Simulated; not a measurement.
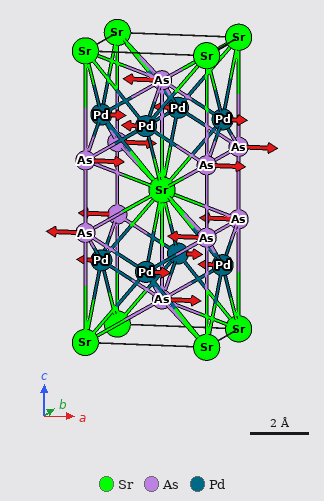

One vibrational mode of solid SrAs2Pd2 at the zone centre. Displacements are drawn as red arrows; their common scale and sign are arbitrary. Style: ball-and-stick. Shown: the conventional cell (2 times the calculation's cell), slightly off an axis. Lengths and directions refer to the drawn axes.

All numbers below come from an electronic-structure code, DFT PBEsol, scalar-relativistic, plane waves, PAW. Settings: plane-wave cutoff 420 eV; k-point mesh 12 × 12 × 12; occupations fermi dirac; smearing width 0.15 eV; no spin polarisation.

The frequencies depend somewhat on the k-mesh and the smearing.

> Describe the mode and give its frequency.

This is the E_g mode (doubly degenerate; one member of the set is drawn) at 5.72 THz, optical level 7 of 8, counted from below, Raman-active by symmetry. The Sr atoms stay at rest; all motion is along a; atoms of one kind move against one another, with no net shift of any sublattice; the kinetic energy is shared as As 72 %, Pd 28 %.

Run time: the PBEsol phonon run behind this took 8.5 min on 2 threads of Intel Xeon Platinum 8375C (Ice Lake), with a peak memory of 3.6 GiB. The host was shared with other jobs. The program was a development build.
